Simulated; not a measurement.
Geometry relaxation of Co (part 1 of 3)

Co (slab, 3 atoms in the cell), computed with DFT PBEsol, scalar-relativistic, plane waves, PAW, spin-polarised.

The structure derives from a Materials Project entry. The input holds or restrains some coordinates. It belongs to a series of runs on one base structure; here: clean slab, lower half held. Figures and captions count atoms from 1; the log counts them from 0 in places.

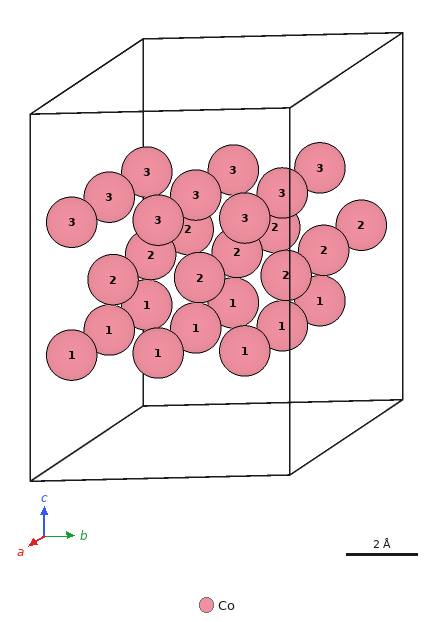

The structure as given in the input (spheres-only view of the 3 × 3 repeat of the cell, with the vacuum cut short, seen slightly off an axis; atoms are numbered from 1 in the order of the input). An atom can appear more than once, as a periodic image.

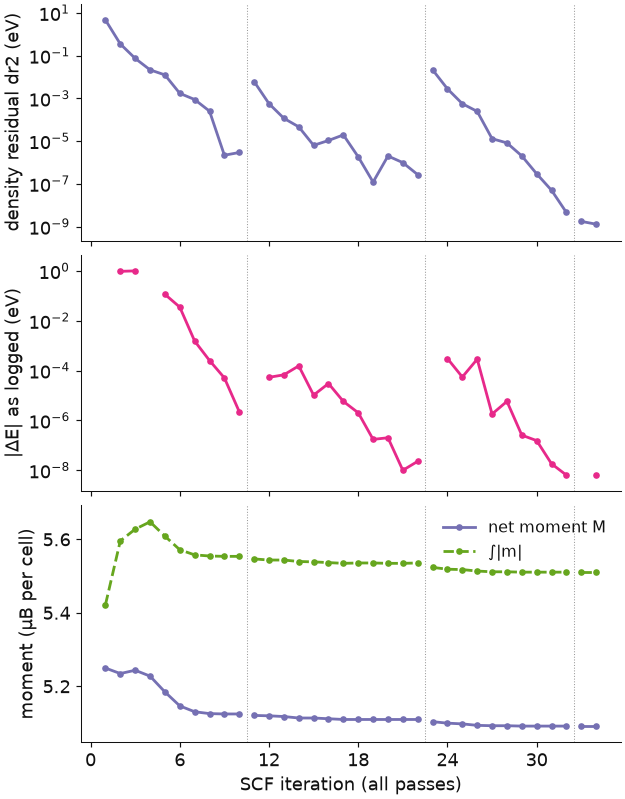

Convergence of the self-consistent field: density residual dr2, size of the energy change and magnetic moment against the SCF iteration. The dotted lines part the SCF passes of the relaxation: geometry steps, rejected trials and re-solves on a re-selected basis. The passes take 10, 12, 10 and 2 iterations. The net moment goes from 5.2 to 5.1 μB per cell.

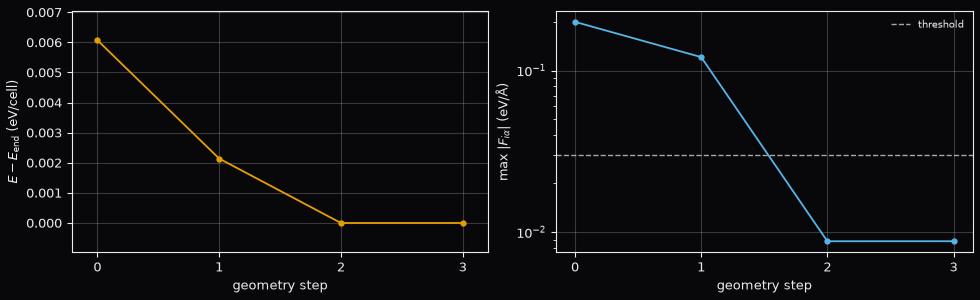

Progress of the restrained relaxation, step by step (the first geometry is step 0 here and step 1 in the log).

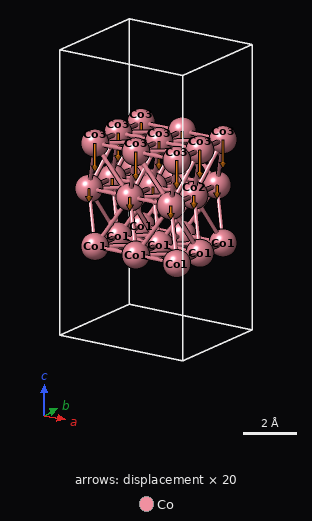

The starting structure with the displacements as orange arrows, magnified 20 times (ball-and-stick view of the 3 × 3 repeat of the cell, with the vacuum cut short, seen slightly off an axis). The atom that moves furthest is Co3 (0.057 Å). The cell stays as it was. Among the contacts that change: Co1–Co2 2.439 → 2.416 Å. The energy falls by 6.1 meV per cell of the calculation in 3 geometry steps. The largest force component goes from 0.2 to 0.0088 eV/Å. (Atoms are counted from 1 in the order of the input.)

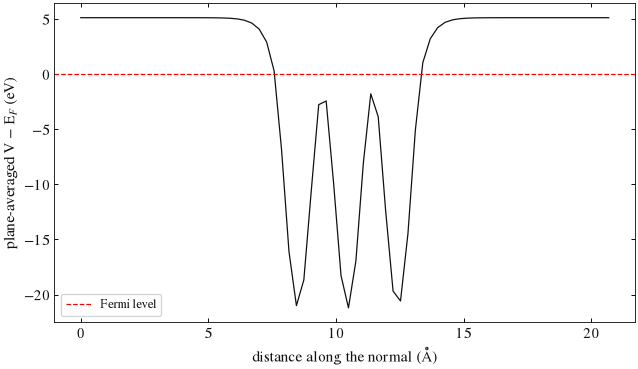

Plane average of the electrostatic potential energy of an electron across the cell, from the Fermi level. The vacuum level lies 5.12 eV above the Fermi level.

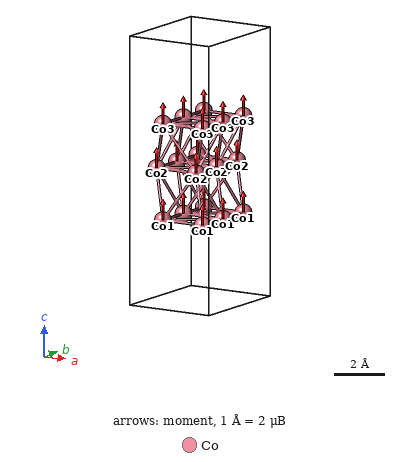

Magnetic moments of the sites as red arrows (ball-and-stick view of the 2 × 3 repeat of the cell, with the vacuum cut short, seen slightly off an axis; atoms are numbered from 1 in the order of the input); small moments hardly show. The run is collinear, so the axis drawn is arbitrary. Site moments: Co1, Co3 (1.77 μB); Co2 (1.72 μB). They are counted near the atoms and needn't add up to the moment of the cell.

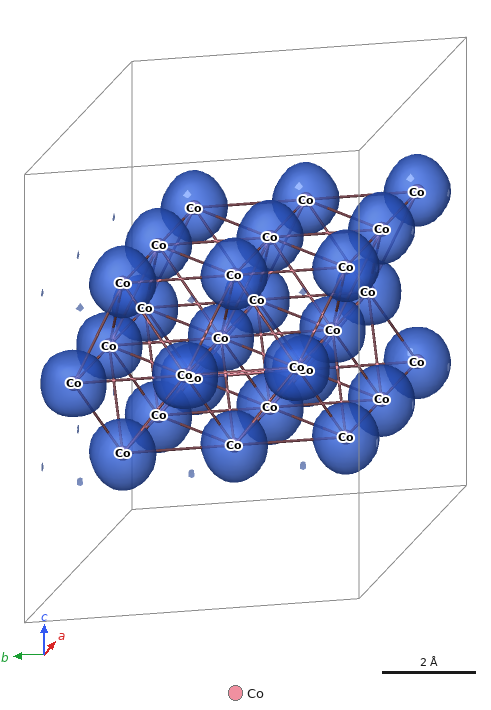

Isosurfaces of the spin density at +0.2 (blue) and −0.2 e/Å³ (red), seen at an oblique angle. Sticks mark near contacts. The cell of the calculation (3 atoms) carries 5.1 μB net. Only one sign reaches the isovalue. In a PAW calculation such maps are meaningful between the atoms, not at the nuclei.

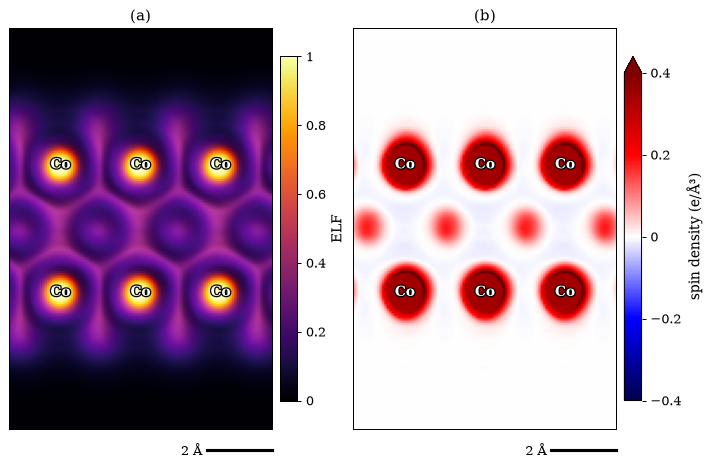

(a) electron localisation function; (b) spin density (up minus down) on the (100) plane of the calculation cell, a cut from vacuum to vacuum. Atoms in the plane: Co. Co–Co (2.46 Å): the ELF is about 0.25 at the midpoint (no localised pair between them). The strong features right at Co lie inside the PAW spheres (semicore, d or f shells) and say nothing about bonding. The cell of the calculation (3 atoms) carries 5.1 μB net.

The input and output of the run follow.

### Input
```yaml
crystal:
  lattice:
    - [2.456418903, 0.0, 0.0]
    - [-1.2282094515, 2.1273211723, 0.0]
    - [0.0, 0.0, 20.969471087]
  atoms:
    - { symbol: Co, position: [0.6666666667, 0.3333333333, 0.4053511872], spin: 1.8 }
    - { symbol: Co, position: [0.3333333333, 0.6666666667, 0.4999973974], spin: 1.8 }
    - { symbol: Co, position: [0.6666666667, 0.3333333333, 0.5946488128], spin: 1.8 }
basis:
  ecutwfc: 420
kpoints:
  mp_grid: { grid: [12, 12, 1] }
hamiltonian:
  xc: pbesol
scf:
  occupations: { method: gaussian, width: 0.1 }
output:
  forces: true
  eigenvalues: true
  populations: true
  write_density: true
  write_potential: true
  elf: true
  volumetric_format: npy
magnetization:
  spin_polarized: true
relax:
  adjacent_minimum: "off"
  f_tol: 0.03
  max_steps: 70
  constraints: [{ sites: [0] }]
efield:
  axis: 3
  dipole_correction: true
  ramp_width: 0.04
```

Run as:
```bash
dft run input.yaml --threads 1 --pin off --max-ram 2560MiB --backend cpu --events-out ev --progress --plain --runs-dir out
```

### Output
```
Engine: dft, x86_64-unknown-linux-gnu
Pseudopotentials: kind: paw
Pseudopotential: Co, paw, valence charge 17, recommended cutoff 420 eV (normal), Co.paw
Functional definition: PBEsol
  exchange = pbesol_x
  correlation = pbesol_c
Crystal: 3 atoms, lattice volume = 109.578 Å³
Basis set: ecut = 420 eV, 2057 PW (Γ), exchange–correlation on 36×36×288 points (8 copies of the dense FFT grid, shifted against one another)
Bands: 34, of which v1, the nominal top of the filled ones, is band 26 counted from 1 (25 counted from 0)
Symmetry: 6 space group operations
k-points: 19 of 144 (time reversal used)
Non-local potential: Co, projectors of the file, l = 0: 3, l = 1: 2, l = 2: 3, l = 3: 1
PAW form: soft (Blöchl's): semilocal exchange-correlation on the pseudo side does not see the compensation charge
PAW frozen core: Co, regenerated for the run's functional, and the local potential with it (the file was generated under x = pbe(κ = 0.804, μ = 0.2195149727645171), c = pbe(β = 0.06672455060314922))
PAW one-centre angular grid: Co, 590 points (default); XC on 64 Gauss nodes
Initial density: superposition of atomic densities (neutral atoms: chi_scale 0, normalization atom)
Starting moments: Σ|m| = 5.4 μB on 3 of 3 sites
Initial wavefunctions: pseudopotential atomic-orbital guess
Functional: x = pbesol(κ = 0.804, μ = 0.12345679012345678), c = pbesol(β = 0.046)
SCF iter   1: F=—  HF=-15276.288788 eV  |F-HF|=—  |Δ(HF+E_count)|=         —  Δρ=5.03e-2 (↑1.49e-2 ↓5.03e-2)  dr2=4.76e0  dr2_m=4.08e-1  M=5.250 μB ∫|m|=5.422 μB  β_m=1.00  ethr=3.10e-3  p=-0.000 e·Å  D=-3.41e-9 V/Å  ΔV_dip=0.00 eV  dr2_dipole=5.11e-8  V_vac-E_F(+/−)=7.55/7.55 eV  ⟨swp⟩=11.2  Hψ=7369  notcnv=0
Mixer restart at iter 1: flushing history
efield: sawtooth ramp at fractional position 0.9800 (placed from the atoms, in the widest stretch of the axis that holds none; the zero of the levels goes with the place), width 0.0400; the density the first Hamiltonian is built on has a dipole p = -0.000 e·Å; the dipole correction subtracts the counter field D = -3.41e-9 V/Å, which shifts the + side's vacuum level by +0.00 eV against the − side's; the planar-averaged density in the ramp window peaks in size at 1.2e-6 e/Å³
preconditioner: auto → LDOS  [metal: Δε(μ)=0.060 eV  Ē_g=7.306 eV  σ=0.100 eV  W_gap=0.32  n_scr=16 (ndim 8)  ℏωp=18.4 eV  f_vac=0.632  D(μ)=3.31/eV (n_scr^D=14)]
spin=Collinear: LDOS preconditioning applied to the charge; magnetization (m = ρ↑ − ρ↓) channel mixes plain (no charge-response kernel on spin).
SCF iter   2: F=—  HF=-15275.321929 eV  |F-HF|=—  |Δ(HF+E_count)|=   9.67e-1  Δρ=1.00e-2 (↑1.00e-2 ↓8.06e-3)  dr2=3.58e-1  dr2_m=4.44e-2  M=5.235 μB ∫|m|=5.596 μB  β_m=0.34  ethr=3.10e-3  p=0.000 e·Å  D=2.24e-5 V/Å  ΔV_dip=-0.00 eV  dr2_dipole=2.02e-7  V_vac-E_F(+/−)=6.54/6.54 eV  ⟨swp⟩=2.8  Hψ=2554  notcnv=0  defer=83
density mixer auto → msr1: a metal under ldos (density of states about μ 2.95 of a free-electron gas's, 16 screened modes)
SCF iter   3: F=—  HF=-15276.331664 eV  |F-HF|=—  |Δ(HF+E_count)|=    1.01e0  Δρ=4.72e-3 (↑4.72e-3 ↓4.34e-3)  dr2=7.54e-2  dr2_m=9.65e-3  M=5.244 μB ∫|m|=5.628 μB  β_m=0.47  ethr=7.02e-4  p=0.000 e·Å  D=1.78e-5 V/Å  ΔV_dip=-0.00 eV  dr2_dipole=4.45e-8  V_vac-E_F(+/−)=5.99/5.99 eV  ⟨swp⟩=2.9  Hψ=2238  notcnv=0  defer=84
SCF iter   4: F=—  HF=-15277.142401 eV  |F-HF|=—  |Δ(HF+E_count)|=         —  Δρ=3.08e-3 (↑2.86e-3 ↓3.08e-3)  dr2=2.19e-2  dr2_m=2.70e-3  M=5.228 μB ∫|m|=5.648 μB  β_m=0.47  ethr=1.48e-4  p=0.000 e·Å  D=8.74e-6 V/Å  ΔV_dip=-0.00 eV  dr2_dipole=1.39e-8  V_vac-E_F(+/−)=5.47/5.47 eV  ⟨swp⟩=3.2  Hψ=2766  notcnv=0  defer=85
SCF iter   5: F=—  HF=-15277.258073 eV  |F-HF|=—  |Δ(HF+E_count)|=   1.16e-1  Δρ=3.01e-3 (↑1.34e-3 ↓3.01e-3)  dr2=1.27e-2  dr2_m=1.96e-3  M=5.185 μB ∫|m|=5.609 μB  β_m=0.74  ethr=4.29e-5  p=-0.000 e·Å  D=-2.94e-6 V/Å  ΔV_dip=0.00 eV  dr2_dipole=2.56e-9  V_vac-E_F(+/−)=5.34/5.34 eV  ⟨swp⟩=2.2  Hψ=2219  notcnv=0  defer=85
SCF iter   6: F=—  HF=-15277.293496 eV  |F-HF|=—  |Δ(HF+E_count)|=   3.54e-2  Δρ=1.14e-3 (↑5.72e-4 ↓1.14e-3)  dr2=1.74e-3  dr2_m=3.78e-4  M=5.147 μB ∫|m|=5.572 μB  β_m=0.87  ethr=2.49e-5  p=-0.000 e·Å  D=-1.73e-7 V/Å  ΔV_dip=0.00 eV  dr2_dipole=1.59e-8  V_vac-E_F(+/−)=5.20/5.20 eV  ⟨swp⟩=2.1  Hψ=2181  notcnv=0  defer=87
SCF iter   7: F=—  HF=-15277.295033 eV  |F-HF|=—  |Δ(HF+E_count)|=   1.54e-3  Δρ=5.63e-4 (↑3.39e-4 ↓5.63e-4)  dr2=8.93e-4  dr2_m=5.43e-5  M=5.131 μB ∫|m|=5.558 μB  β_m=0.89  ethr=3.41e-6  p=-0.000 e·Å  D=-2.97e-5 V/Å  ΔV_dip=0.00 eV  dr2_dipole=1.81e-7  V_vac-E_F(+/−)=5.17/5.17 eV  ⟨swp⟩=2.1  Hψ=2233  notcnv=0  defer=87
SCF iter   8: F=—  HF=-15277.295288 eV  |F-HF|=—  |Δ(HF+E_count)|=   2.55e-4  Δρ=3.54e-4 (↑3.09e-4 ↓3.54e-4)  dr2=2.55e-4  dr2_m=3.59e-6  M=5.126 μB ∫|m|=5.555 μB  β_m=0.69  ethr=1.75e-6  p=0.000 e·Å  D=3.40e-5 V/Å  ΔV_dip=-0.00 eV  dr2_dipole=4.71e-7  V_vac-E_F(+/−)=5.14/5.14 eV  ⟨swp⟩=2.9  Hψ=2665  notcnv=0  defer=88
SCF iter   9: F=—  HF=-15277.295237 eV  |F-HF|=—  |Δ(HF+E_count)|=   5.10e-5  Δρ=5.29e-5 (↑5.29e-5 ↓3.91e-5)  dr2=2.20e-6  dr2_m=1.20e-6  M=5.125 μB ∫|m|=5.554 μB  β_m=0.74  ethr=4.99e-7  p=-0.000 e·Å  D=-1.18e-5 V/Å  ΔV_dip=0.00 eV  dr2_dipole=1.38e-8  V_vac-E_F(+/−)=5.14/5.14 eV  ⟨swp⟩=2.0  Hψ=1747  notcnv=0  defer=88
SCF iter  10: F=-15277.295237 eV  HF=-15277.295239 eV  |F-HF|=2.56e-6  |Δ(HF+E_count)|=   2.25e-6  Δρ=4.11e-5 (↑1.69e-5 ↓4.11e-5)  dr2=2.96e-6  dr2_m=2.75e-7  M=5.125 μB ∫|m|=5.554 μB  ethr=4.31e-9  p=0.000 e·Å  D=1.55e-5 V/Å  ΔV_dip=-0.00 eV  dr2_dipole=7.67e-9  V_vac-E_F(+/−)=5.13/5.13 eV  ⟨swp⟩=18.2  Hψ=13024  notcnv=0
SCF 1 converged in 10 iterations: F = -15277.295237 eV  dr2 = 2.96e-6
  greatest PAW one-centre occupation: 1.002 electrons in one spin orbital (limit 2), on the Co atom at site 2 (counted from 0), in its partial waves of l = 1
relax step   1: F+E_penalty+E_count = -15277.29523656 eV  Δ(F+E_penalty+E_count) = +0.000e0 eV  max|allowed force component| = 2.000e-1 eV/Å  Δτ_max = 0.0000 Å  (10 SCF iters, dr2 threshold 2.25e-5 eV, accepted)
Initial density: handed on by an earlier stage of this run
Starting moments: Σ|m| = 5.4 μB on 3 of 3 sites; this step starts from the density that it was given
Initial wavefunctions: those handed on with the density
iter 1 solved again at ethr=1.52e-5 eV; its pass at ethr=3.10e-3 eV (dr2=7.77e-3 eV) is discarded
```

Time and hardware: a run of the PBEsol relaxation behind this (3 atoms in its input) took 3.4 min (wall time) on one thread of Intel Xeon at 2.5 GHz (Skylake/Cascade Lake), with a peak memory of 0.44 GiB. The host was shared, and the program was a development build.
